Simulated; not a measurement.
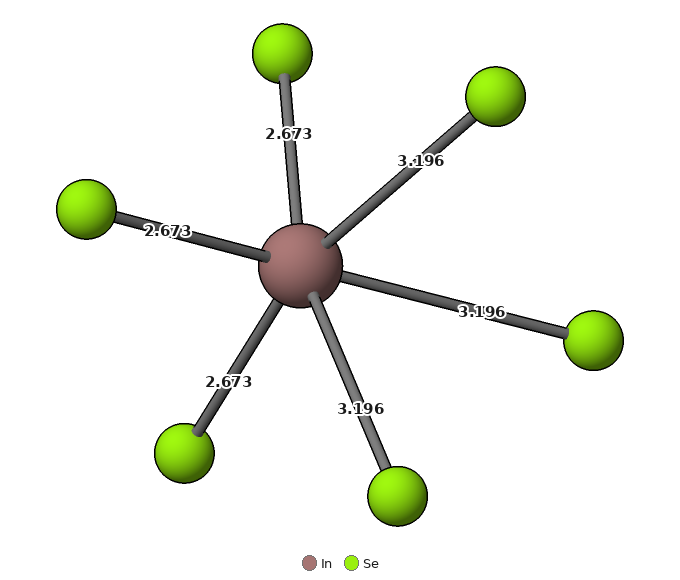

The surroundings of site In2 (at 0.667, 0.333, 0.080) in In$_{2}$Se$_{3}$ in space group R3m, with bond lengths in Å.

Origin of the cell: the end point of a relaxation with DFT PBE+D3(BJ), scalar-relativistic, plane waves, PAW.

```
CELL_PARAMETERS angstrom
4.04674 0.00000 0.00000
-2.02337 3.50458 0.00000
0.00000 0.00000 28.83496
ATOMIC_POSITIONS crystal
In 0.00000 0.00000 0.28706
In 0.66667 0.33333 0.07963
Se 0.00000 0.00000 0.20164
Se 0.33333 0.66667 0.12467
Se 0.00000 0.00000 0.00401
In 0.66667 0.33333 0.62039
In 0.33333 0.66667 0.41297
Se 0.66667 0.33333 0.53497
Se 0.00000 0.00000 0.45800
Se 0.66667 0.33333 0.33734
In 0.33333 0.66667 0.95372
In 0.00000 0.00000 0.74630
Se 0.33333 0.66667 0.86830
Se 0.66667 0.33333 0.79133
Se 0.33333 0.66667 0.67067
```

Bond valence s = exp((R0 − d)/b), R0 fitted to published crystal structures with b = 0.37 Å; R0 in Å: In3+–Se 2.477.

Calculate the bond-valence sum of In2 from the bonds drawn.

3 × 0.589 + 3 × 0.143 = 2.20 v.u., against a formal valence of 3: underbonded (bonds long for this ion) by 0.80.

And over the whole structure?

```json
{"site": "In1", "x, y, z": "0.000, 0.000, 0.287", "formal valence": "+3", "bond-valence sum": "2.49", "difference": "-0.51"}
{"site": "In2", "x, y, z": "0.667, 0.333, 0.080", "formal valence": "+3", "bond-valence sum": "2.23", "difference": "-0.77"}
{"site": "Se1", "x, y, z": "0.000, 0.000, 0.202", "formal valence": "−2", "bond-valence sum": "1.08", "difference": "-0.92"}
{"site": "Se2", "x, y, z": "0.333, 0.667, 0.125", "formal valence": "−2", "bond-valence sum": "1.77", "difference": "-0.23"}
{"site": "Se3", "x, y, z": "0.000, 0.000, 0.004", "formal valence": "−2", "bond-valence sum": "1.87", "difference": "-0.13"}
```

These sums include all anions within 5 Å. The global instability index (root mean square of the differences over all atoms) is 0.60 v.u.: above 0.2, which by the usual rule of thumb marks a strained structure, or a parameter that doesn't suit the bond. Cells relaxed with PBE tend to have slightly long bonds, which would lower such sums; a cell held at other lengths needn't follow.

A run of the PBE+D3(BJ) cell relaxation behind this (5 atoms in its input) needed 13 min of wall time on one thread of Intel Xeon Platinum 8375C (Ice Lake). The command was `dft run input.yaml --threads 1 --pin off --max-ram 2560MiB --backend cpu --events-out ev --progress --plain --runs-dir out`. The host was shared with other jobs. The program was a development build.
